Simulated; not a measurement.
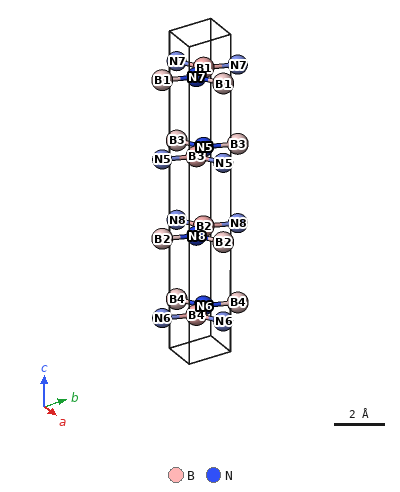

Fig. 1: The structure as given in the input (ball-and-stick view of the reduced cell, seen slightly off an axis; neighbours outside the cell are drawn fainter; atoms are numbered from 1 in the order of the input). An atom can appear more than once, as a periodic image. Near neighbours in the periodic cell (some may lie outside the picture): B has 3 N at 1.45 Å; N has 3 B at 1.45 Å.

**Two runs on BN**

System: BN (P6₃/mmc, 8 atoms in the cell).
Method of run 1: DFT PBE+D3(BJ), scalar-relativistic, plane waves, PAW, no spin polarisation.

The structure derives from an entry of the Crystallography Open Database. Text and figures count atoms from 1; the logs count them from 0 in places.

## Input, run 1
```yaml
crystal:
  lattice:
    - [-2.5064381127, 0.0, 0.0]
    - [-1.2532190563, -2.1706390786, 0.0]
    - [0.0, 0.0, 13.233694904]
  atoms:
    - { symbol: B, position: [0.3333333333, 0.3333333333, 0.125] }
    - { symbol: B, position: [0.3333333333, 0.3333333333, 0.625] }
    - { symbol: B, position: [0.6666666667, 0.6666666667, 0.375] }
    - { symbol: B, position: [0.6666666667, 0.6666666667, 0.875] }
    - { symbol: "N", position: [0.3333333333, 0.3333333333, 0.375] }
    - { symbol: "N", position: [0.3333333333, 0.3333333333, 0.875] }
    - { symbol: "N", position: [0.6666666667, 0.6666666667, 0.125] }
    - { symbol: "N", position: [0.6666666667, 0.6666666667, 0.625] }
basis:
  ecutwfc: 420
kpoints:
  mp_grid: { grid: [10, 10, 2] }
hamiltonian:
  xc: pbe
  dispersion: d3bj
scf:
  occupations: { method: gaussian, width: 0.05 }
output:
  forces: true
  stress: true
  eigenvalues: true
  write_density: true
  write_potential: true
  elf: true
  volumetric_format: npy
```

Command:
```bash
dft run input.yaml --threads 2 --pin off --max-ram 5120MiB --backend cpu --events-out ev --progress --plain --runs-dir out
```

Hardware: 2 threads of Arm Neoverse V1, 24 GiB of memory available, shared host.

## Output, shortened to warnings, some set-up lines, iterations and results (run 1)
```
Basis set: ecut = 420 eV, 1419 PW (Γ), exchange–correlation on 36×36×180 points (8 copies of the dense FFT grid, shifted against one another)
Symmetry: 48 space group operations
k-points: 28 of 200
Initial density: superposition of atomic densities (neutral atoms: chi_scale 0, normalization atom), corrected by the library's trained network
[...]
SCF iter   1: F=—  HF=-2170.741039 eV  |F-HF|=—  |Δ(HF+E_count)|=         —  Δρ=1.48e-3  dr2=4.46e-4  ethr=1.77e-3  ⟨swp⟩=6.4  Hψ=3377  notcnv=0  defer=2
SCF iter   2: F=—  HF=-2170.743796 eV  |F-HF|=—  |Δ(HF+E_count)|=   2.76e-3  Δρ=7.84e-4  dr2=1.08e-4  ethr=1.39e-6  ⟨swp⟩=2.1  Hψ=1345  notcnv=0  defer=25
SCF iter   3: F=—  HF=-2170.744365 eV  |F-HF|=—  |Δ(HF+E_count)|=   5.69e-4  Δρ=3.81e-4  dr2=2.20e-5  ethr=3.38e-7  ⟨swp⟩=2.0  Hψ=1013  notcnv=0  defer=25
SCF iter   4: F=—  HF=-2170.744529 eV  |F-HF|=—  |Δ(HF+E_count)|=   1.64e-4  Δρ=2.89e-5  dr2=3.46e-7  ethr=6.88e-8  ⟨swp⟩=2.1  Hψ=1010  notcnv=0  defer=25
SCF iter   5: F=-2170.744529 eV  HF=-2170.744529 eV  |F-HF|=7.74e-8  |Δ(HF+E_count)|=   3.69e-7  Δρ=8.13e-6  dr2=1.50e-8  ethr=1.08e-9  ⟨swp⟩=2.0  Hψ=1018  notcnv=0  defer=25
SCF iter   6: F=-2170.744529 eV  HF=-2170.744529 eV  |F-HF|=1.27e-11  |Δ(HF+E_count)|=   8.54e-8  Δρ=8.55e-7  dr2=3.92e-10  ethr=4.68e-11  ⟨swp⟩=9.6  Hψ=4258  notcnv=0
SCF 1 converged in 6 iterations: F = -2170.744529 eV  dr2 = 3.92e-10
SCF converged after 6 iterations
Free energy (F): -2170.744529 eV
Harris-Foulkes:  -2170.744529 eV  (|F-HF|=1.27e-11)
Internal energy: -2170.744529 eV  (E = F + TS)
E sigma→0 (E₀):  -2170.744529 eV
Fermi energy:    6.924916 eV
--- Per-component energies (eV) ---
  E_band       = -75.030425
  E_kinetic    = 733.305094
  E_local      = -1377.960025  (includes V_loc(G=0)·N_el)
  E_nonlocal   = 231.203431
  E_hartree    = 443.645201
  E_xc         = -368.787910
  E_vxc        = -457.548017  (∫ρ·V_xc dr)
  E_paw        = -827.227007  (= ΣΔE_a)
  E_vpaw       = -91.322082  (= ΣTr[D̂ρ^β])
  E_aug_tail   = 0.000409  (compensation charges beyond the density's cutoff)
  E_ewald      = -1003.791690
  E_disp       = -1.132032  (pairwise vdW)
  E_smearing   = -0.000000  (= −TS)
  E_closure    = 0.000000  (closes the sum)
  Σ components = -2170.744529   (vs F -2170.744529, Δ=0.00e0)
--- Forces (eV/Å), atoms counted from 1 ---
  atom   1  B      0.00000000    -0.00000000    -0.00000000
  atom   2  B      0.00000000    -0.00000000    -0.00000000
  atom   3  B     -0.00000000     0.00000000     0.00000000
  atom   4  B     -0.00000000     0.00000000     0.00000000
  atom   5  N     -0.00000000    -0.00000000     0.00000000
  atom   6  N     -0.00000000    -0.00000000     0.00000000
  atom   7  N     -0.00000000     0.00000000    -0.00000000
  atom   8  N      0.00000000     0.00000000    -0.00000000
  max |Σ_I F_I| component: 2.08e-16 eV/Å
--- Stress (GPa, compression-positive) ---
       -0.000175      -0.000000       0.000000
       -0.000000      -0.000175       0.000000
        0.000000       0.000000      -0.016046
  P = ⅓ Tr σ = -0.0055 GPa (-0.055 kbar)
```

The input of run 2 differs as follows (lines with − go, lines with + come):
```diff
-  ecutwfc: 420
+  ecutwfc: "18.4 Ry"
-  write_density: true
-  write_potential: true
-  elf: true
-  volumetric_format: npy
```

How does run 2 compare with run 1?

The free energy of run 2 is 615.6 meV per atom higher, which measures how much it depends on this numerical setting. The pressure goes from −0.01 to 7.72 GPa. More plane waves can only lower the energy of a fixed Hamiltonian, so the higher cutoff gives the lower value. The SCF takes 7 iterations against 6. The plane waves at Γ go from 1419 to 653.

## Output, shortened to warnings, some set-up lines, iterations and results (run 2)
```
Warning: basis.ecutwfc = 250.34475346308957 eV is below the records' recommended 420 eV, and the density's cutoff is lower with it unless basis.ecutrho_ratio is high enough to keep the records' density cutoff: compare with a run at a higher cutoff
Basis set: ecut = 250.34475346308957 eV, 653 PW (Γ), exchange–correlation on 30×30×144 points (8 copies of the dense FFT grid, shifted against one another)
Symmetry: 48 space group operations
k-points: 28 of 200
Initial density: superposition of atomic densities (neutral atoms: chi_scale 0, normalization atom), corrected by the library's trained network
[...]
SCF iter   1: F=—  HF=-2165.841827 eV  |F-HF|=—  |Δ(HF+E_count)|=         —  Δρ=3.12e-2  dr2=2.50e-1  ethr=1.77e-3  ⟨swp⟩=5.8  Hψ=3187  notcnv=0  defer=1
SCF iter   2: F=—  HF=-2165.810211 eV  |F-HF|=—  |Δ(HF+E_count)|=   3.16e-2  Δρ=1.24e-2  dr2=4.13e-2  ethr=7.82e-4  ⟨swp⟩=2.1  Hψ=1439  notcnv=0  defer=102
SCF iter   3: F=—  HF=-2165.815306 eV  |F-HF|=—  |Δ(HF+E_count)|=   5.10e-3  Δρ=6.13e-3  dr2=4.59e-3  ethr=1.29e-4  ⟨swp⟩=2.1  Hψ=1029  notcnv=0  defer=46
SCF iter   4: F=—  HF=-2165.819897 eV  |F-HF|=—  |Δ(HF+E_count)|=   4.59e-3  Δρ=2.00e-3  dr2=4.91e-4  ethr=1.43e-5  ⟨swp⟩=2.0  Hψ=1002  notcnv=0  defer=46
SCF iter   5: F=—  HF=-2165.820445 eV  |F-HF|=—  |Δ(HF+E_count)|=   5.48e-4  Δρ=3.25e-4  dr2=1.24e-5  ethr=1.53e-6  ⟨swp⟩=3.0  Hψ=1057  notcnv=0  defer=46
SCF iter   6: F=—  HF=-2165.820092 eV  |F-HF|=—  |Δ(HF+E_count)|=   3.53e-4  Δρ=3.19e-5  dr2=2.07e-7  ethr=3.88e-8  ⟨swp⟩=2.1  Hψ=1006  notcnv=0  defer=46
SCF iter   7: F=-2165.820092 eV  HF=-2165.820092 eV  |F-HF|=4.21e-8  |Δ(HF+E_count)|=   4.41e-7  Δρ=4.68e-6  dr2=6.97e-9  ethr=3.13e-10  ⟨swp⟩=8.9  Hψ=2792  notcnv=0
SCF 1 converged in 7 iterations: F = -2165.820092 eV  dr2 = 6.97e-9
SCF converged after 7 iterations
Free energy (F): -2165.820092 eV
Harris-Foulkes:  -2165.820092 eV  (|F-HF|=4.21e-8)
Internal energy: -2165.820092 eV  (E = F + TS)
E sigma→0 (E₀):  -2165.820092 eV
Fermi energy:    6.975430 eV
--- Per-component energies (eV) ---
  E_band       = -75.312892
  E_kinetic    = 745.669266
  E_local      = -1365.935272  (includes V_loc(G=0)·N_el)
  E_nonlocal   = 214.810915
  E_hartree    = 439.637875
  E_xc         = -373.983647
  E_vxc        = -464.269217  (∫ρ·V_xc dr)
  E_paw        = -821.100887  (= ΣΔE_a)
  E_vpaw       = -84.869413  (= ΣTr[D̂ρ^β])
  E_aug_tail   = 0.005380  (compensation charges beyond the density's cutoff)
  E_ewald      = -1003.791690
  E_disp       = -1.132032  (pairwise vdW)
  E_smearing   = -0.000000  (= −TS)
  E_closure    = -0.000000  (closes the sum)
  Σ components = -2165.820092   (vs F -2165.820092, Δ=0.00e0)
--- Forces (eV/Å), atoms counted from 1 ---
  atom   1  B     -0.00000000    -0.00000000     0.00000000
  atom   2  B     -0.00000000    -0.00000000     0.00000000
  atom   3  B      0.00000000     0.00000000    -0.00000000
  atom   4  B      0.00000000     0.00000000    -0.00000000
  atom   5  N     -0.00000000     0.00000000    -0.00000000
  atom   6  N     -0.00000000     0.00000000    -0.00000000
  atom   7  N      0.00000000    -0.00000000     0.00000000
  atom   8  N      0.00000000    -0.00000000    -0.00000000
  max |Σ_I F_I| component: 9.25e-17 eV/Å
--- Stress (GPa, compression-positive) ---
       11.858616      -0.000000      -0.000000
       -0.000000      11.858616       0.000000
       -0.000000       0.000000      -0.562891
  P = ⅓ Tr σ = 7.7181 GPa (77.181 kbar)
```

## The two runs side by side

| quantity | run 1 | run 2 |
| --- | --- | --- |
| outcome | converged | converged |
| free energy per atom (eV) | −271.3431 | −270.7275 |
| gap on the mesh (eV) | 4.23 | 4.21 |
| pressure (GPa) | −0.01 | 7.72 |
| largest force (eV/Å) | 0.000 | 0.000 |
| SCF iterations | 6 | 7 |
| irreducible k-points | 28 | 28 |
| plane waves at Γ | 1419 | 653 |
| wall time (shared host) | 1.8 s | 0.83 s |

For run 2: These settings are looser than, or depart from, a standard set-up, so the numbers are not reference values for this system. Warnings: the cutoff is below the recommended one. The mesh needn't hold the band edges, so the true gap of this method can differ.
